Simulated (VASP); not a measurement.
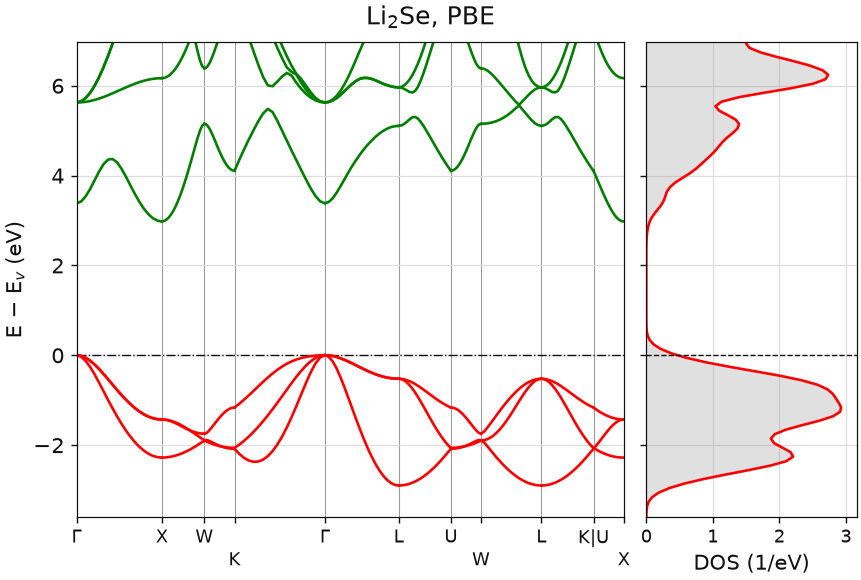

Band structure and density of states. Energies are counted from the top of the valence band. The DOS curve is built from the levels of the k mesh with Gaussians 0.55 eV wide, which also blur the band edges; ripples of that width can come from the mesh.

Input of the run:

INCAR:
```
PREC = Accurate ; ENCUT = 500
EDIFF = 1E-6 ; ISMEAR = -1
SIGMA = 0.05 ; LREAL = False
LASPH = True ; NELM = 80
ALGO = Normal ; ISIF = 2
LWAVE = False ; LCHARG = False
GGA = PE ; NBANDS = 11
```

KPOINTS:
```
regular mesh
0
Gamma
  8 8 8
```

POSCAR:
```
Li2Se
1.0
    0.0000000000      3.0025000000      3.0025000000
    3.0025000000      0.0000000000      3.0025000000
    3.0025000000      3.0025000000      0.0000000000
Se Li
1 2
Direct
    0.0000000000      0.0000000000      0.0000000000
    0.7500000000      0.7500000000      0.7500000000
    0.2500000000      0.2500000000      0.2500000000
```

KPOINTS_OPT:
```
path GXWKGLUWLK,UX
20
line-mode
reciprocal
 0.0000000000  0.0000000000  0.0000000000  G
 0.5000000000  0.0000000000  0.5000000000  X

 0.5000000000  0.0000000000  0.5000000000  X
 0.5000000000  0.2500000000  0.7500000000  W

 0.5000000000  0.2500000000  0.7500000000  W
 0.3750000000  0.3750000000  0.7500000000  K

 0.3750000000  0.3750000000  0.7500000000  K
 0.0000000000  0.0000000000  0.0000000000  G

 0.0000000000  0.0000000000  0.0000000000  G
 0.5000000000  0.5000000000  0.5000000000  L

 0.5000000000  0.5000000000  0.5000000000  L
 0.6250000000  0.2500000000  0.6250000000  U

 0.6250000000  0.2500000000  0.6250000000  U
 0.5000000000  0.2500000000  0.7500000000  W

 0.5000000000  0.2500000000  0.7500000000  W
 0.5000000000  0.5000000000  0.5000000000  L

 0.5000000000  0.5000000000  0.5000000000  L
 0.3750000000  0.3750000000  0.7500000000  K

 0.6250000000  0.2500000000  0.6250000000  U
 0.5000000000  0.0000000000  0.5000000000  X
```

System: antifluorite-type Li2Se, space group Fm-3m, 3 atoms in the primitive cell.

VASP; PBE, VASP PAW PBE potentials, release 64 (Se, Li), no spin polarisation, no spin-orbit coupling, 8×8×8 k mesh, 500 eV cutoff.

> Metal, semiconductor or insulator, and what is the gap?

A semiconductor. The gap along this path is 2.98 eV and indirect, from the valence-band top at Γ to the conduction-band bottom at X; the smallest direct gap is 3.38 eV, at Γ.

> How many bands meet at the valence-band top?

Three bands meet at the valence-band top at Γ: it is triply degenerate (spin aside).

> How much do the top valence band and the lowest conduction band disperse along the path?

The top valence band spans 1.7 eV and the lowest conduction band 2.6 eV.

> What are the direct gaps at X, K and U?

The direct gaps are 4.41 eV at X, 5.27 eV at K and 5.27 eV at U.

Spin-orbit coupling is left out, which matters for Se. LDA, GGA and most meta-GGA functionals understate gaps.

Timing: the PBE band structure behind this (3 atoms in its input) needed 60 s (wall time) on one MPI rank of Intel Xeon Platinum 8175M (Skylake/Cascade Lake). The command was `mpirun -np 1 vasp_std > vasp.out`. The host was shared, so the time is rough.
